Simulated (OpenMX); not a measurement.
## ZrS₂: 7 runs along one coordinate

System: ZrS₂ (P-3m1, 3 atoms in the cell).
Method: Kohn-Sham DFT of a periodic cell, PBE, OpenMX 2013 PBE set, no spin polarisation (OpenMX 3.8.5).

The 7 runs differ only in the geometry, by an even scaling of the cell at fixed fractional positions. The structure derives from a Materials Project entry.

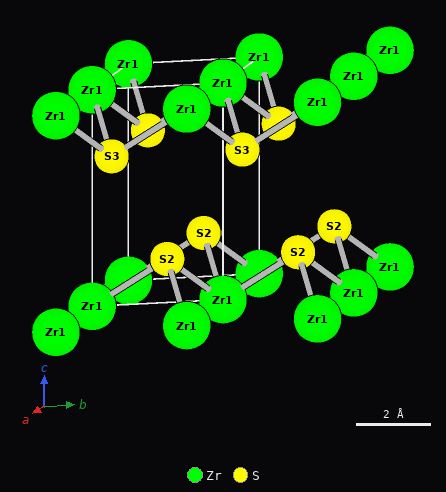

Figure 1. The structure of run 4 (ball-and-stick view of the cell of the calculation, repeated 2 × 2 × 1, seen slightly off an axis; atoms are numbered from 1 in the order of the input). An atom can appear more than once, as a periodic image.

## Input of run 4
```
System.CurrrentDirectory             ./
System.Name                          ZrS2
DATA.PATH                            ./DFT_DATA13
level.of.stdout                      1
level.of.fileout                     0
Species.Number                       2
<Definition.of.Atomic.Species
  Zr  Zr7.0-s3p2d2           Zr_PBE13
  S   S7.0-s2p2d1f1          S_PBE13
Definition.of.Atomic.Species>

Atoms.Number                         3
Atoms.SpeciesAndCoordinates.Unit     FRAC
<Atoms.SpeciesAndCoordinates
    1  Zr    0.0000000000    0.0000000000    0.0000000000   6.000  6.000
    2  S     0.3333333333    0.6666666667    0.2379099700   3.000  3.000
    3  S     0.6666666667    0.3333333333    0.7620900300   3.000  3.000
Atoms.SpeciesAndCoordinates>

Atoms.UnitVectors.Unit               Ang
<Atoms.UnitVectors
     3.6913825498    0.0000000000    0.0000000000
    -1.8456912749    3.1968310632    0.0000000000
     0.0000000000    0.0000000000    6.0410770100
Atoms.UnitVectors>

scf.XcType                           GGA-PBE
scf.SpinPolarization                 off
scf.ElectronicTemperature            580.226
scf.energycutoff                     400.0
scf.maxIter                          100
scf.EigenvalueSolver                 band
scf.Kgrid                            9 9 5
scf.Mixing.Type                      rmm-diisk
scf.Init.Mixing.Weight               0.05
scf.Min.Mixing.Weight                0.001
scf.Max.Mixing.Weight                0.3
scf.Mixing.History                   25
scf.Mixing.StartPulay                8
scf.criterion                        1.0e-8
MD.Type                              nomd
```

Command:
```bash
openmx ZrS2.dat -nt 1 > ZrS2.std
```

Run 6 has the same physical settings and fractional positions; its lattice vectors (Å) are:
```
   3.739959    0.000000    0.000000
  -1.869979    3.238899    0.000000
   0.000000    0.000000    6.120574
```

## Results, with one run withheld

| run | volume per atom (Å³) | free energy per atom, from the lowest run given (meV) | gap on the mesh (eV) |
| --- | --- | --- | --- |
| 1 | 22.337 | 53.00 | 0.87 |
| 2 | 22.813 | 30.12 | 0.89 |
| 3 | 23.288 | 14.02 | 0.91 |
| 4 | 23.763 | 4.22 | 0.93 |
| 5 | 24.238 | 0.00 | 0.94 |
| 6 | 24.714 | ? | ? |
| 7 | 25.189 | 6.42 | 0.96 |

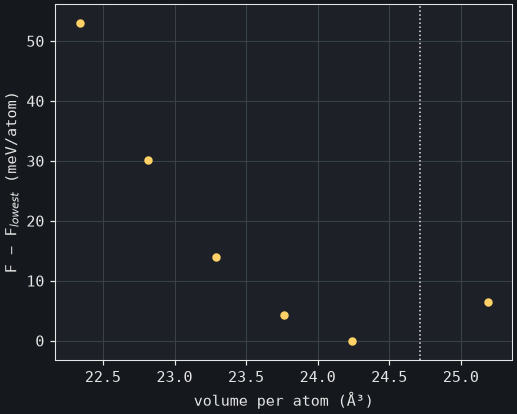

Figure 2. Free energy per atom of the runs given; the dotted line marks run 6.

What should run 6 give?

A cubic polynomial in V^(−2/3) (the Birch–Murnaghan form), fitted to the 6 runs given, misses them by at most 0.03 meV per atom. With x = V^(−2/3) − 0.12163 Å⁻², it reads F = 7.4185 + 5640.1 x + 1.0354e+06 x² − 3.3242e+05 x³ (meV per atom). At run 6 it gives 0.89 meV per atom, and the run itself gives 0.87. The fit has its minimum at 24.388 Å³ per atom, where V d²F/dV² gives 85.7 GPa. Cell shape and fractional positions are held, so this is the stiffness under even scaling; the relaxed bulk modulus wasn't computed and can be far lower in a crystal of layers, chains or molecules like this one. The gap on the mesh goes, without turning, from 0.87 eV in run 1 to 0.96 eV in run 7; run 6 has 0.95 eV. These are gaps of this functional on this mesh, which can miss the band edges; they aren't the measured gap.

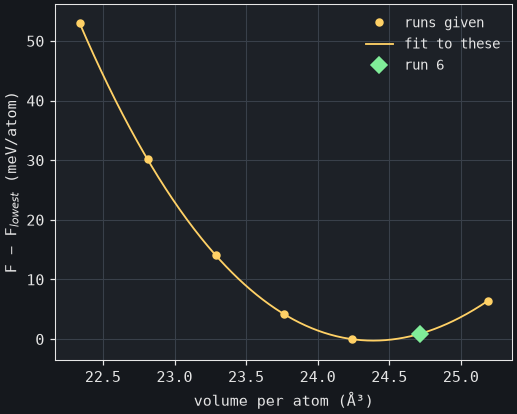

Figure 3. The fit and the withheld run.

## Some lines of the output (run 6)
```
[...]
  Cell_Volume =    500.325870957089 (Bohr^3)
        Total energy (Hartree) at MD = 1
   kloop=0
   kloop=1
   kloop=202
```

Notes: With a small basis of atomic orbitals these values can differ much from converged plane-wave results.

Time and hardware: 7 timed runs behind this (PBE single point; inputs of 3 atoms) took 1.8 to 2 min of wall time each (median 1.9 min), on one thread of Arm Neoverse V1. The hosts were shared with other jobs.
